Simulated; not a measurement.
# A series of single points on InP

System: InP (4 atoms in the cell).
Method: DFT LDA, scalar-relativistic, plane waves, PAW, no spin polarisation.

The 5 runs differ only in the geometry, by a shift of atoms along one path in a fixed cell. The shift s is measured from run 3: In2 moves along the Cartesian direction (−0.25, −0.55, −0.80), and In1 with it in fixed proportion. The structure derives from an entry of the Crystallography Open Database.

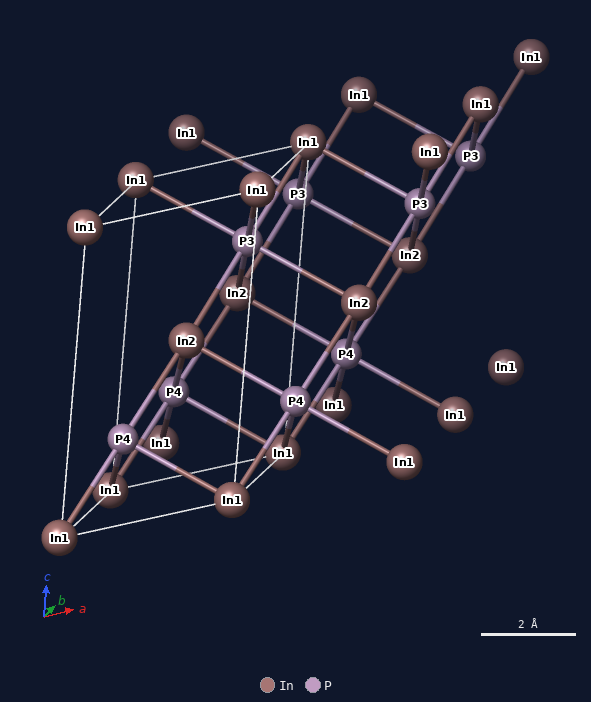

Figure 1. The structure of run 3 (ball-and-stick view of the cell of the calculation, repeated 2 × 2 × 1, seen slightly off an axis; atoms are numbered from 1 in the order of the input).

### Input of run 3
```yaml
crystal:
  lattice:
    - [0.0, -2.7087207082, -2.7087207082]
    - [-2.7087207082, 0.0, -2.7087207082]
    - [2.7087207082, 2.7087207082, -5.4174414165]
  atoms:
    - { symbol: In, position: [-0.0125860785, 0.0162296008, -7.21e-07] }
    - { symbol: In, position: [0.5125860785, 0.4837703992, 0.500000721] }
    - { symbol: P, position: [0.75, 0.75, 0.75] }
    - { symbol: P, position: [0.25, 0.25, 0.25] }
basis:
  ecutwfc: 420
kpoints:
  mp_grid: { grid: [15, 15, 14] }
hamiltonian:
  xc: lda
  pseudopotentials: { kind: paw }
scf:
  occupations: { method: gaussian, width: 0.15 }
output:
  forces: true
  stress: true
  eigenvalues: true
```

Command:
```bash
dft run input.yaml --threads 2 --pin off --max-ram 4096MiB --backend cpu --events-out ev --progress --plain --runs-dir out
```

Run 2 differs from it as follows:
```diff
-    - { symbol: In, position: [-0.0125860785, 0.0162296008, -7.21e-07] }
-    - { symbol: In, position: [0.5125860785, 0.4837703992, 0.500000721] }
+    - { symbol: In, position: [-0.0011116445, 0.0213941011, -4.0138e-06] }
+    - { symbol: In, position: [0.5011116445, 0.4786058989, 0.5000040138] }
```

### Results, with one run withheld

```tsv
run	shift s of In2 (Å)	free energy per atom, from the lowest run given (meV)	pressure (GPa)	force along the path (eV/Å)
1	−0.1130	15.22	0.48	1.084
2	−0.0565	?	?	?
3	0.0000	0.00	0.05	0.000
4	0.0565	3.79	0.16	−0.537
5	0.1130	15.22	0.48	−1.084
```

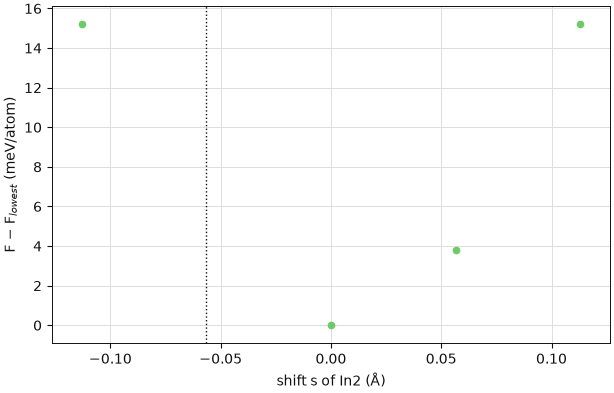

Figure 2. Free energy per atom of the runs given; the dotted line marks run 2.

Estimate the energy of run 2 from the others.

A quadratic polynomial in the coordinate, fitted to the 4 runs given, misses them by at most 0.01 meV per atom. With x = s − 0.0141, it reads F = 0.23024 + 33.606 x + 1192.4 x² (meV per atom). At run 2 it gives 3.80 meV per atom, and the run itself gives 3.79. The slope of the fit gives a force −dF/ds of 0.539 eV/Å along the path (summed over the atoms that move), and the printed forces give 0.537 eV/Å. The fit has its minimum at s = 0.0000 Å.

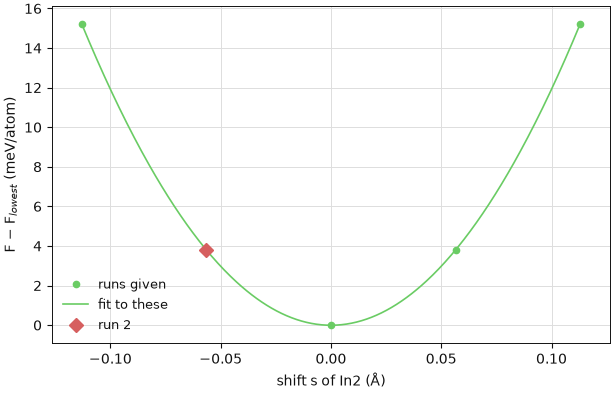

Figure 3. The fit and the withheld run.

### Output, shortened to warnings, some set-up lines, iterations and results (run 2)
```
Basis set: ecut = 420 eV, 1527 PW (Γ)
Symmetry: 2 space group operations
k-points: 1576 of 3150
Initial density: superposition of atomic densities (neutral atoms: chi_scale 0, normalization atom), corrected by the library's trained network
[...]
SCF iter   1: F=—  HF=-12366.402924 eV  |F-HF|=—  |Δ(HF+E_count)|=         —  Δρ=1.02e-2  dr2=7.57e-2  ethr=1.77e-3  ⟨swp⟩=6.9  Hψ=180669  notcnv=0
SCF iter   2: F=—  HF=-12366.384348 eV  |F-HF|=—  |Δ(HF+E_count)|=   1.86e-2  Δρ=5.19e-3  dr2=2.14e-2  ethr=2.10e-4  ⟨swp⟩=1.6  Hψ=49348  notcnv=0
SCF iter   3: F=—  HF=-12366.377467 eV  |F-HF|=—  |Δ(HF+E_count)|=   6.88e-3  Δρ=5.91e-4  dr2=2.38e-4  ethr=5.94e-5  ⟨swp⟩=2.2  Hψ=49611  notcnv=0
SCF iter   4: F=—  HF=-12366.377428 eV  |F-HF|=—  |Δ(HF+E_count)|=   3.91e-5  Δρ=1.29e-4  dr2=1.50e-5  ethr=6.60e-7  ⟨swp⟩=2.1  Hψ=46962  notcnv=0
SCF iter   5: F=—  HF=-12366.377427 eV  |F-HF|=—  |Δ(HF+E_count)|=   8.60e-7  Δρ=2.93e-5  dr2=6.22e-7  ethr=4.17e-8  ⟨swp⟩=2.0  Hψ=58979  notcnv=0
SCF iter   6: F=-12366.377427 eV  HF=-12366.377427 eV  |F-HF|=1.38e-8  |Δ(HF+E_count)|=   8.78e-8  Δρ=7.50e-6  dr2=4.68e-8  ethr=2.78e-10  ⟨swp⟩=8.3  Hψ=189870  notcnv=0
SCF 1 converged in 6 iterations: F = -12366.377427 eV  dr2 = 4.68e-8
SCF converged after 6 iterations
Free energy (F): -12366.377427 eV
Harris-Foulkes:  -12366.377427 eV  (|F-HF|=1.38e-8)
Internal energy: -12366.352850 eV  (E = F + TS)
E sigma→0 (E₀):  -12366.365139 eV
Entropy (-TS):   -0.024577 eV (-6.144 meV/atom)
Fermi energy:    9.895414 eV
--- Per-component energies (eV) ---
  E_band       = -5.989051
  E_kinetic    = 629.895038
  E_local      = -2315.825408  (includes V_loc(G=0)·N_el)
  E_nonlocal   = 812.003684
  E_hartree    = 908.872861
  E_xc         = -550.217442
  E_vxc        = -325.082040  (∫ρ·V_xc dr)
  E_paw        = -9111.981750  (= ΣΔE_a)
  E_vpaw       = -624.731351  (= ΣTr[D̂ρ^β])
  E_aug_tail   = 0.000057  (compensation charges beyond the density's cutoff)
  E_ewald      = -2739.903666
  E_core_change = 0.803776  (= ΣΔE_core)
  E_smearing   = -0.024577  (= −TS)
  E_closure    = -0.000000  (closes the sum)
  Σ components = -12366.377427   (vs F -12366.377427, Δ=0.00e0)
--- Forces (eV/Å), atoms counted from 1 ---
  atom   1  In     0.27577969    -0.01405400     0.26081514
  atom   2  In    -0.27577969     0.01405400    -0.26081514
  atom   3  P      0.00000000     0.00000000     0.00000000
  atom   4  P      0.00000000     0.00000000     0.00000000
  max |Σ_I F_I| component: 0.00e0 eV/Å
--- Stress (GPa, compression-positive) ---
        0.296280       0.007981      -0.068661
        0.007981      -0.088895       0.000147
       -0.068661       0.000147       0.266251
  P = ⅓ Tr σ = 0.1579 GPa (1.579 kbar)
```

Run times: 5 timed runs behind this (LDA single point; inputs of 4 atoms) needed 2.2 to 2.3 min of wall time each (median 2.3 min), on 2 threads of Arm Neoverse N1. The hosts were shared, so the times are rough. The program was a development build.
